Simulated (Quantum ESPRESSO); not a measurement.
Relaxation of cell and atoms of NaF (part 1 of 2)

- system: NaF (2 atoms in the cell)
- method: Kohn-Sham DFT of a periodic cell, PBEsol with rVV10, GBRV 1.5 PBEsol, no spin polarisation (Quantum ESPRESSO 7.5)

The structure derives from an entry of the Crystallography Open Database.

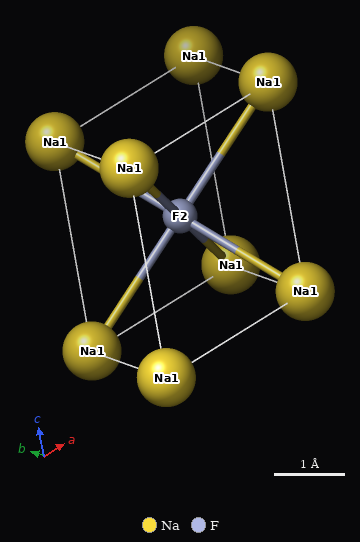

Figure 1. The structure as given in the input (ball-and-stick view of the cell of the calculation, seen slightly off an axis; atoms are numbered from 1 in the order of the input). Near neighbours in the crystal (not all of them lie inside the picture): Na has 6 F at 2.31 to 2.33 Å; F has 6 Na at 2.31 to 2.33 Å.

**Input**
```
&CONTROL
  calculation = 'vc-relax'
  prefix = 'pwscf'
  outdir = './tmp'
  pseudo_dir = './pseudo'
  tprnfor = .true.
  tstress = .true.
  disk_io = 'low'
  nstep = 40
  forc_conv_thr = 0.0004
  etot_conv_thr = 1d-05
/
&SYSTEM
  ibrav = 0
  A = 3.28097546
  nat = 2
  ntyp = 2
  ecutwfc = 45
  ecutrho = 360
  nbnd = 14
  input_dft = 'sla+pw+psx+psc+vv10'
  occupations = 'fixed'
/
&ELECTRONS
  conv_thr = 4d-10
  electron_maxstep = 120
  mixing_beta = 0.5
/
&IONS
  ion_dynamics = 'bfgs'
/
&CELL
  cell_dynamics = 'bfgs'
  press = 0
  press_conv_thr = 0.3
/
ATOMIC_SPECIES
Na    22.9898 na_pbesol_v1.5.uspp.F.UPF
F     18.9984 f_pbesol_v1.4.uspp.F.UPF
CELL_PARAMETERS alat
   0.0000000000    0.7071067822    0.7071067822
   0.7071067822    0.0000000000    0.7071067822
   0.7071067822    0.7071067822    0.0000000000
ATOMIC_POSITIONS alat
Na     0.0004171930    0.0030865211   -0.0023808285
F      0.7083831099    0.7124030120    0.7044204835
K_POINTS automatic
8 8 8 0 0 0
```

Run on 1 thread of Arm Neoverse V2, 24 GiB of memory available, shared host.

Launched with:
```bash
OMP_NUM_THREADS=1 pw.x -in pw.in > pw.out
```

**The program's output**
```
This program is part of the open-source Quantum ESPRESSO suite
     for quantum simulation of materials; please cite
         "P. Giannozzi et al., J. Phys.:Condens. Matter 21 395502 (2009);
         "P. Giannozzi et al., J. Phys.:Condens. Matter 29 465901 (2017);
         "P. Giannozzi et al., J. Chem. Phys. 152 154105 (2020);
          URL
     in publications or presentations arising from this work. More details at

     IMPORTANT: XC functional enforced from input :
     Exchange-correlation= SLA+PW+PSX+PSC+VV10
                           (   1   4  10   8  26   0   0)
     Any further DFT definition will be discarded
     Please, verify this is what you really want

     G-vector sticks info
     --------------------
     sticks:   dense  smooth     PW     G-vecs:    dense   smooth      PW
     Sum         955     475    151                19579     6855    1243

     Using Slab Decomposition

     bravais-lattice index     =            0
     lattice parameter (alat)  =       6.2001  a.u.
     unit-cell volume          =     168.5352 (a.u.)^3
     number of atoms/cell      =            2
     number of atomic types    =            2
     number of electrons       =        16.00
     number of Kohn-Sham states=           14
     kinetic-energy cutoff     =      45.0000  Ry
     charge density cutoff     =     360.0000  Ry
     scf convergence threshold =      4.0E-10
     mixing beta               =       0.5000
     number of iterations used =            8  plain     mixing
     energy convergence thresh.=      1.0E-05
     force convergence thresh. =      4.0E-04
     press convergence thresh. =      3.0E-01
     Exchange-correlation= SLA+PW+PSX+PSC+VV10
                           (   1   4  10   8  26   0   0)
     nstep                     =           40

     celldm(1)=   6.200145  celldm(2)=   0.000000  celldm(3)=   0.000000
     celldm(4)=   0.000000  celldm(5)=   0.000000  celldm(6)=   0.000000

     crystal axes: (cart. coord. in units of alat)
               a(1) = (   0.000000   0.707107   0.707107 )
               a(2) = (   0.707107   0.000000   0.707107 )
               a(3) = (   0.707107   0.707107   0.000000 )

     reciprocal axes: (cart. coord. in units 2 pi/alat)
               b(1) = ( -0.707107  0.707107  0.707107 )
               b(2) = (  0.707107 -0.707107  0.707107 )
               b(3) = (  0.707107  0.707107 -0.707107 )

     PseudoPot. # 1 for Na read from file:
     na_pbesol_v1.5.uspp.F.UPF
     Pseudo is Ultrasoft, Zval =  9.0
     Generated by new atomic code, or converted to UPF format
     Using radial grid of  819 points,  5 beta functions with:
                l(1) =   0
                l(2) =   0
                l(3) =   1
                l(4) =   1
                l(5) =   2
     Q(r) pseudized with  8 coefficients,  rinner =    1.250   1.250   1.250
                                                       1.250   1.250

     PseudoPot. # 2 for F  read from file:
     f_pbesol_v1.4.uspp.F.UPF
     Pseudo is Ultrasoft, Zval =  7.0
     Generated by new atomic code, or converted to UPF format
     Using radial grid of  799 points,  4 beta functions with:
                l(1) =   0
                l(2) =   0
                l(3) =   1
                l(4) =   1
     Q(r) pseudized with  8 coefficients,  rinner =    0.950   0.950   0.950

     atomic species   valence    mass     pseudopotential
     Na                9.00    22.98980     Na( 1.00)
     F                 7.00    18.99840     F ( 1.00)

     No symmetry found

   Cartesian axes

     site n.     atom                  positions (alat units)
         1        Na     tau(   1) = (   0.0004172   0.0030865  -0.0023808  )
         2        F      tau(   2) = (   0.7083831   0.7124030   0.7044205  )

     number of k points=   260

     Number of k-points >= 100: set verbosity='high' to print them.

     Dense  grid:    19579 G-vectors     FFT dimensions: (  40,  40,  40)

     Smooth grid:     6855 G-vectors     FFT dimensions: (  27,  27,  27)

     Initial potential from superposition of free atoms

     starting charge      15.9936, renormalised to      16.0000

Carrying out rVV10 run using the following parameters:
Nqs =      20    Nr_points =    1024   r_max =   100.000
b_value =  6.30000    beta =  0.00901
     q_mesh =  0.00010000  0.00030000  0.00058939  0.00100810
               0.00161396  0.00249058  0.00375900  0.00559430
               0.00824984  0.01209221  0.01765183  0.02569619
               0.03733578  0.05417739  0.07854596  0.11380545
               0.16482331  0.23864234  0.34545298  0.50000000

Gradients computed in Reciprocal space

     Starting wfcs are    9 randomized atomic wfcs +    5 random wfcs

     Self-consistent Calculation

     iteration #  1     ecut=    45.00 Ry     beta= 0.50
     Davidson diagonalization with overlap
     ethr =  1.00E-02,  avg # of iterations =  5.4

     total energy              =    -143.74967811 Ry
     estimated scf accuracy    <       0.18529277 Ry

     iteration #  2     ecut=    45.00 Ry     beta= 0.50
     Davidson diagonalization with overlap
     ethr =  1.16E-03,  avg # of iterations =  2.0

     total energy              =    -143.79938114 Ry
     estimated scf accuracy    <       0.04478039 Ry

     iteration #  3     ecut=    45.00 Ry     beta= 0.50
     Davidson diagonalization with overlap
     ethr =  2.80E-04,  avg # of iterations =  2.1

     total energy              =    -143.80715054 Ry
     estimated scf accuracy    <       0.00228793 Ry

     iteration #  4     ecut=    45.00 Ry     beta= 0.50
     Davidson diagonalization with overlap
     ethr =  1.43E-05,  avg # of iterations =  2.6

     total energy              =    -143.80729436 Ry
     estimated scf accuracy    <       0.00002990 Ry

     iteration #  5     ecut=    45.00 Ry     beta= 0.50
     Davidson diagonalization with overlap
     ethr =  1.87E-07,  avg # of iterations =  2.9

     total energy              =    -143.80730349 Ry
     estimated scf accuracy    <       0.00000155 Ry

     iteration #  6     ecut=    45.00 Ry     beta= 0.50
     Davidson diagonalization with overlap
     ethr =  9.71E-09,  avg # of iterations =  2.0

     total energy              =    -143.80730385 Ry
     estimated scf accuracy    <       0.00000016 Ry

     iteration #  7     ecut=    45.00 Ry     beta= 0.50
     Davidson diagonalization with overlap
     ethr =  9.87E-10,  avg # of iterations =  1.3

     total energy              =    -143.80730387 Ry
     estimated scf accuracy    <       0.00000002 Ry

     iteration #  8     ecut=    45.00 Ry     beta= 0.50
     Davidson diagonalization with overlap
     ethr =  1.16E-10,  avg # of iterations =  2.0

     total energy              =    -143.80730388 Ry
     estimated scf accuracy    <          1.7E-09 Ry

     iteration #  9     ecut=    45.00 Ry     beta= 0.50
     Davidson diagonalization with overlap
     ethr =  1.03E-11,  avg # of iterations =  1.1

     End of self-consistent calculation

     Number of k-points >= 100: set verbosity='high' to print the bands.

     highest occupied, lowest unoccupied level (ev):     0.6439    6.5766

!    total energy              =    -143.80730388 Ry
     estimated scf accuracy    <          1.2E-10 Ry

     The total energy is the sum of the following terms:
     one-electron contribution =     -86.78819564 Ry
     hartree contribution      =      49.94492012 Ry
     xc contribution           =     -23.32946367 Ry
     ewald contribution        =     -83.63456468 Ry

     convergence has been achieved in   9 iterations

     Forces acting on atoms (cartesian axes, Ry/au):

     atom    1 type  1   force =     0.00025256    0.00064978   -0.00008971
     atom    2 type  2   force =    -0.00025256   -0.00064978    0.00008971

     Total force =     0.000994     Total SCF correction =     0.000000

     Computing stress (Cartesian axis) and pressure

          total   stress  (Ry/bohr**3)                   (kbar)     P=      -18.06
  -0.00012286  -0.00000004   0.00000000          -18.07       -0.01        0.00
  -0.00000004  -0.00012251   0.00000001           -0.01      -18.02        0.00
   0.00000000   0.00000001  -0.00012291            0.00        0.00      -18.08

     BFGS Geometry Optimization
     Energy error            =      1.9E-04 Ry
     Gradient error          =      6.5E-04 Ry/Bohr
     Cell gradient error     =      1.8E+01 kbar

     number of scf cycles    =   1
     number of bfgs steps    =   0

     enthalpy           new  =    -143.8073038764 Ry

     new trust radius        =       0.0079784513 bohr
     new conv_thr            =       0.0000000004 Ry

     new unit-cell volume =    166.98820 a.u.^3 (    24.74510 Ang^3 )
     density =      2.81765 g/cm^3

CELL_PARAMETERS (alat=  6.20014504)
  -0.000000548   0.704941271   0.704934166
   0.704934996  -0.000000408   0.704934027
   0.704934274   0.704940409   0.000000314

ATOMIC_POSITIONS (alat)
Na               0.0004565176        0.0031815470       -0.0023879355
F                0.7061661545        0.7101161622        0.7022706354

     NEW-OLD atomic charge density approx. for the potential
     New effective cutoffs (rho, wfc):  361.14   45.27

     Self-consistent Calculation

     iteration #  1     ecut=    45.00 Ry     beta= 0.50
     Davidson diagonalization with overlap
     ethr =  1.00E-06,  avg # of iterations =  3.0

     Threshold (ethr) on eigenvalues was too large:
     Diagonalizing with lowered threshold

     Davidson diagonalization with overlap
     ethr =  1.05E-08,  avg # of iterations =  1.9

     total energy              =    -143.80746949 Ry
     estimated scf accuracy    <       0.00000183 Ry

     iteration #  2     ecut=    45.00 Ry     beta= 0.50
     Davidson diagonalization with overlap
     ethr =  1.15E-08,  avg # of iterations =  2.0

     total energy              =    -143.80747148 Ry
     estimated scf accuracy    <       0.00000042 Ry

     iteration #  3     ecut=    45.00 Ry     beta= 0.50
     Davidson diagonalization with overlap
     ethr =  2.63E-09,  avg # of iterations =  2.0

     total energy              =    -143.80747193 Ry
     estimated scf accuracy    <       0.00000002 Ry

     iteration #  4     ecut=    45.00 Ry     beta= 0.50
     Davidson diagonalization with overlap
     ethr =  1.42E-10,  avg # of iterations =  1.0

     End of self-consistent calculation

     Number of k-points >= 100: set verbosity='high' to print the bands.

     highest occupied, lowest unoccupied level (ev):     0.7099    6.6898

!    total energy              =    -143.80747206 Ry
     estimated scf accuracy    <          9.0E-11 Ry

     The total energy is the sum of the following terms:
     one-electron contribution =     -86.35779552 Ry
     hartree contribution      =      49.77609282 Ry
     xc contribution           =     -23.33367286 Ry
     ewald contribution        =     -83.89209650 Ry

     convergence has been achieved in   4 iterations

     Forces acting on atoms (cartesian axes, Ry/au):

     atom    1 type  1   force =     0.00024607    0.00063296   -0.00008736
     atom    2 type  2   force =    -0.00024607   -0.00063296    0.00008736

     Total force =     0.000968     Total SCF correction =     0.000058

     Computing stress (Cartesian axis) and pressure

          total   stress  (Ry/bohr**3)                   (kbar)     P=      -13.71
  -0.00009329  -0.00000003   0.00000000          -13.72       -0.00        0.00
  -0.00000003  -0.00009305   0.00000001           -0.00      -13.69        0.00
   0.00000000   0.00000001  -0.00009333            0.00        0.00      -13.73

     Energy error            =      1.7E-04 Ry
     Gradient error          =      6.3E-04 Ry/Bohr
     Cell gradient error     =      1.4E+01 kbar

     number of scf cycles    =   2
     number of bfgs steps    =   1

     enthalpy           old  =    -143.8073038764 Ry
     enthalpy           new  =    -143.8074720568 Ry

     CASE: enthalpy          _new < enthalpy          _old

     new trust radius        =       0.0119493438 bohr
     new conv_thr            =            6.3E-12 Ry

     new unit-cell volume =    164.68526 a.u.^3 (    24.40384 Ang^3 )
     density =      2.85705 g/cm^3

CELL_PARAMETERS (alat=  6.20014504)
  -0.000001454   0.701692024   0.701675280
   0.701677202  -0.000001085   0.701674911
   0.701675275   0.701689728   0.000000842

ATOMIC_POSITIONS (alat)
Na               0.0005324226        0.0033675732       -0.0024045917
F                0.7028235834        0.7066413040        0.6990519156

     NEW-OLD atomic charge density approx. for the potential
     New effective cutoffs (rho, wfc):  364.50   45.69

     Self-consistent Calculation

     iteration #  1     ecut=    45.00 Ry     beta= 0.50
     Davidson diagonalization with overlap
     ethr =  1.00E-06,  avg # of iterations =  3.1

     Threshold (ethr) on eigenvalues was too large:
     Diagonalizing with lowered threshold

     Davidson diagonalization with overlap
     ethr =  2.20E-08,  avg # of iterations =  1.8

     total energy              =    -143.80762882 Ry
     estimated scf accuracy    <       0.00000362 Ry

     iteration #  2     ecut=    45.00 Ry     beta= 0.50
     Davidson diagonalization with overlap
     ethr =  2.26E-08,  avg # of iterations =  2.0

     total energy              =    -143.80763336 Ry
     estimated scf accuracy    <       0.00000075 Ry

     iteration #  3     ecut=    45.00 Ry     beta= 0.50
     Davidson diagonalization with overlap
     ethr =  4.70E-09,  avg # of iterations =  2.0

     total energy              =    -143.80763439 Ry
     estimated scf accuracy    <       0.00000005 Ry

     iteration #  4     ecut=    45.00 Ry     beta= 0.50
     Davidson diagonalization with overlap
     ethr =  3.23E-10,  avg # of iterations =  1.0

     total energy              =    -143.80763461 Ry
     estimated scf accuracy    <          3.0E-10 Ry

     iteration #  5     ecut=    45.00 Ry     beta= 0.50
     Davidson diagonalization with overlap
     ethr =  1.87E-12,  avg # of iterations =  2.0

     total energy              =    -143.80763467 Ry
     estimated scf accuracy    <          4.8E-11 Ry

     iteration #  6     ecut=    45.00 Ry     beta= 0.50
     Davidson diagonalization with overlap
     ethr =  2.97E-13,  avg # of iterations =  2.0

     End of self-consistent calculation

     Number of k-points >= 100: set verbosity='high' to print the bands.

     highest occupied, lowest unoccupied level (ev):     0.8109    6.8630

!    total energy              =    -143.80763468 Ry
     estimated scf accuracy    <          1.8E-12 Ry

     The total energy is the sum of the following terms:
     one-electron contribution =     -85.70786271 Ry
     hartree contribution      =      49.52181296 Ry
     xc contribution           =     -23.34014841 Ry
     ewald contribution        =     -84.28143653 Ry

     convergence has been achieved in   6 iterations

     Forces acting on atoms (cartesian axes, Ry/au):

     atom    1 type  1   force =     0.00020121    0.00051734   -0.00007146
     atom    2 type  2   force =    -0.00020121   -0.00051734    0.00007146

     Total force =     0.000792     Total SCF correction =     0.000008

     Computing stress (Cartesian axis) and pressure

          total   stress  (Ry/bohr**3)                   (kbar)     P=       -6.77
  -0.00004602  -0.00000001   0.00000000           -6.77       -0.00        0.00
  -0.00000001  -0.00004595   0.00000000           -0.00       -6.76        0.00
   0.00000000   0.00000000  -0.00004603            0.00        0.00       -6.77

     Energy error            =      1.6E-04 Ry
     Gradient error          =      5.2E-04 Ry/Bohr
     Cell gradient error     =      6.8E+00 kbar

     number of scf cycles    =   3
     number of bfgs steps    =   2

     enthalpy           old  =    -143.8074720568 Ry
     enthalpy           new  =    -143.8076346850 Ry

     CASE: enthalpy          _new < enthalpy          _old

     new trust radius        =       0.0115148311 bohr
     new conv_thr            =            5.2E-12 Ry

     new unit-cell volume =    162.48059 a.u.^3 (    24.07714 Ang^3 )
     density =      2.89582 g/cm^3

CELL_PARAMETERS (alat=  6.20014504)
  -0.000002279   0.698551641   0.698527615
   0.698530326  -0.000001697   0.698527033
   0.698527311   0.698548045   0.000001317

ATOMIC_POSITIONS (alat)
Na               0.0006300236        0.0036096559       -0.0024293099
F                0.6995706004        0.7032206439        0.6959516627

     NEW-OLD atomic charge density approx. for the potential
     New effective cutoffs (rho, wfc):  367.80   46.11

     Self-consistent Calculation

     iteration #  1     ecut=    45.00 Ry     beta= 0.50
     Davidson diagonalization with overlap
     ethr =  1.00E-06,  avg # of iterations =  3.0

     Threshold (ethr) on eigenvalues was too large:
     Diagonalizing with lowered threshold

     Davidson diagonalization with overlap
     ethr =  1.93E-08,  avg # of iterations =  1.1

     total energy              =    -143.80767919 Ry
     estimated scf accuracy    <       0.00000310 Ry

     iteration #  2     ecut=    45.00 Ry     beta= 0.50
     Davidson diagonalization with overlap
     ethr =  1.94E-08,  avg # of iterations =  2.0

     total energy              =    -143.80768346 Ry
     estimated scf accuracy    <       0.00000062 Ry
```

Time and hardware: the Quantum ESPRESSO run behind this (2 atoms in its input) needed 3.3 min (wall time) on one thread of Arm Neoverse V2. The machine was shared, so the time is rough.
